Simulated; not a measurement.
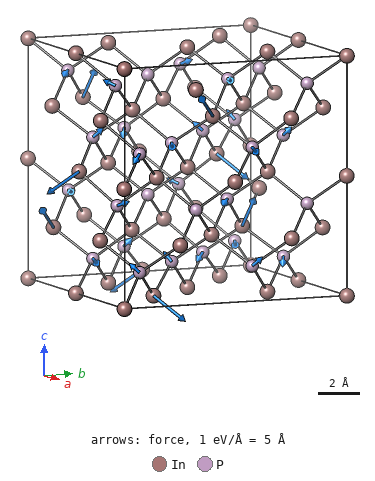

Starting geometry of a defect cell of composition In17P15 (cell charge −1) with the computed forces as blue arrows. A ball-and-stick model of the conventional cell (2 times the calculation's cell), seen slightly off an axis. Lengths and directions refer to the drawn axes.

Case: In on a P site (d), charge -1, atoms relaxed at the host's cell.

Computed with DFT PBE, scalar-relativistic, plane waves, PAW. Settings: plane-wave cutoff 420 eV; k-point mesh 4 × 4 × 4; occupations gaussian; smearing width 0.02 eV; mesh shifted by (0.5, 0.5, 0.5); collinear spin; atoms relaxed in a fixed cell; force threshold 0.025 eV/Å; at most 45 steps.

Q: Is this structure relaxed? If not, where do the atoms go?

A: It isn't relaxed: the largest force vector, on In atoms, is 0.42 eV/Å. The atoms end up moving mostly along the starting forces (cosine between the two patterns 0.90). The largest moves, 0.049 Å, are those of In atoms. Largest moves by element: In 0.049 Å, P 0.012 Å. The cell doesn't change. Near-neighbour distances that change, for instance: In–In 2.752 → 2.703 Å, In–P 2.567 → 2.581 Å, In–P 2.569 → 2.560 Å. After 1 accepted move (2 points after the start) the energy has fallen by 47.9 meV per cell of the calculation. Largest force component: 0.24 eV/Å at the start, 0.014 eV/Å at the end. The line search rejected the trial step at point 1 of the run, counted from 0. The run took 7.2 min on 4 threads of Intel(R) Xeon(R) Platinum 8259CL CPU @ 2.50GHz (Skylake/Cascade Lake), with other jobs on the host, peak memory 3.6 GiB.

Limits of the set-up: the cell is charged, on a uniform background, and energies carry no finite-size correction.
